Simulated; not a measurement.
A series of calculations on CsAu

**1. Relaxation**

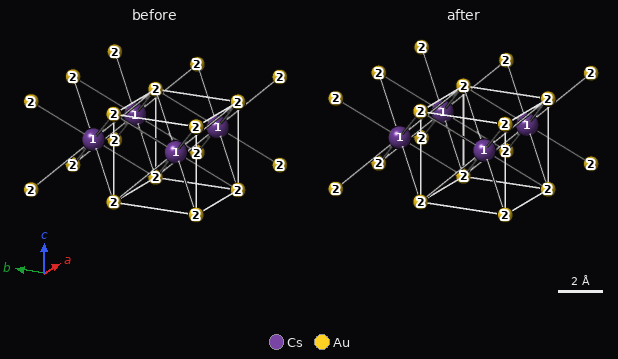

The structure of crystalline CsAu (set up in Pm-3m) before (left) and after (right) a relaxation, at one scale.

The picture is a ball-and-stick view of the cell of the calculation, repeated 2 × 2 × 1 with one cell outlined, seen from a free direction.

Level of theory: DFT PBE, scalar-relativistic, plane waves, PAW. (plane-wave cutoff 420 eV; k-point mesh 6 × 6 × 6; occupations gaussian; smearing width 0.02 eV; no spin polarisation; cell and atoms relaxed; force threshold 0.005 eV/Å; at most 80 steps)

Q: Describe what moved and what it gained.

A: No atom moves by more than 0.005 Å relative to the cell. Cell: a = b = c 4.258 → 4.373 Å (+2.7 %). Volume +8.3 %. Some distances before and after: Cs1–Au2 3.688 → 3.787 Å. The space group stays Pm-3m (No. 221). Over 3 accepted moves (4 points after the start) the energy falls by 18.5 meV per cell of the calculation. All forces vanish by symmetry, so only the cell relaxes. The pressure goes from 1.00 to 0.00 GPa. At 1 point the geometry stayed and the basis and grid were re-selected for the new cell (energy shift of 0.3 meV per cell of the calculation at most each time). The run took about 9 core-seconds on a shared host.

**2. A change**

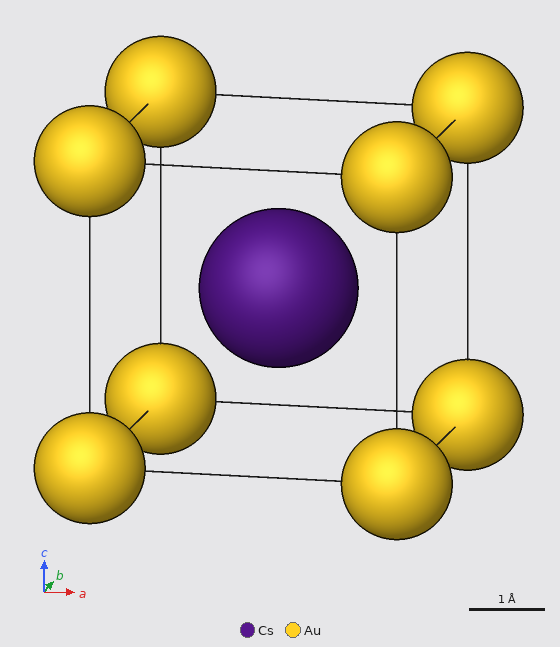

This is a symmetric starting cell of CsAu. Style: spheres-only. Shown: the cell of the calculation, slightly off an axis.

Theory: DFT PBEsol, scalar-relativistic, plane waves, PAW. Settings: plane-wave cutoff 420 eV; k-point mesh 6 × 6 × 6; occupations gaussian; smearing width 0.02 eV; no spin polarisation.

The variant: All lengths are scaled by +0.7 % (volume +2.1 %), the atoms keeping their fractional coordinates. No relaxation follows. The starting cell wasn't computed here and needn't be at equilibrium, so the pressure needn't be due to the change alone.

### What is the effect?

Some distances before and after: Au–Cs 3.688 → 3.713 Å. The space group stays Pm-3m (No. 221). The pressure is −1.0 GPa (not all of it need come from the change, since the unchanged cell can be under pressure at this level too). All forces vanish by symmetry.

**3. A change**

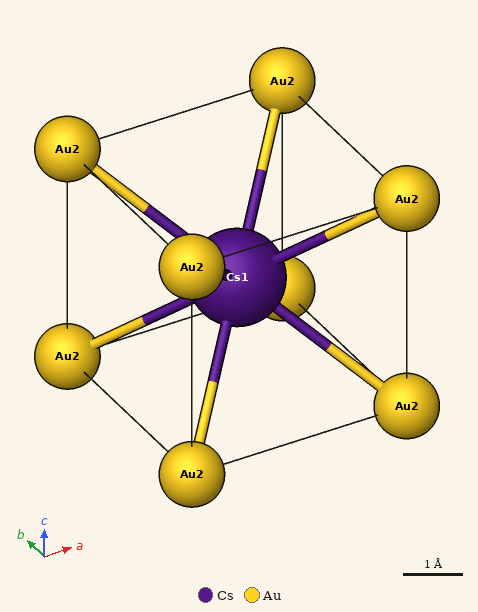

The starting point is a symmetric starting cell of CsAu. A ball-and-stick model of the cell of the calculation, seen from a free direction.

Level of theory: DFT r2SCAN, scalar-relativistic, plane waves, PAW. (plane-wave cutoff 500 eV; k-point mesh 6 × 6 × 6; occupations gaussian; smearing width 0.02 eV; no spin polarisation)

The variant: All lengths are scaled by +4.3 % (volume +13.4 %), the atoms keeping their fractional coordinates. No relaxation follows. The starting cell wasn't computed here and needn't be at equilibrium, so the pressure needn't be due to the change alone.

What is the effect?

The pressure is −1.2 GPa (not all of it need come from the change, since the unchanged cell can be under pressure at this level too). All forces vanish by symmetry. Among the bonded contacts that change: Au–Cs 3.688 → 3.845 Å. The space group stays Pm-3m (No. 221).

Drawn alike, the variant:

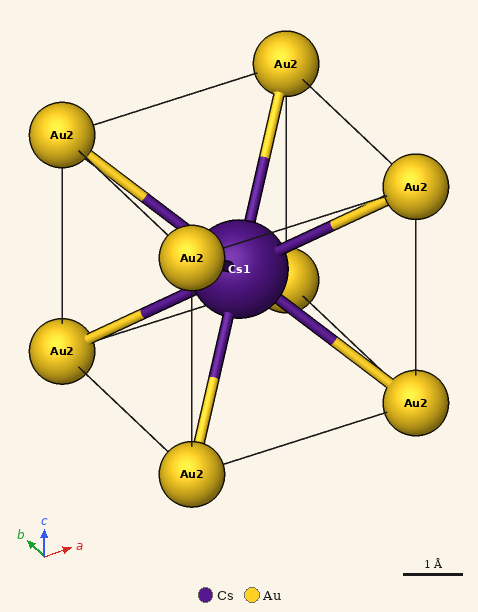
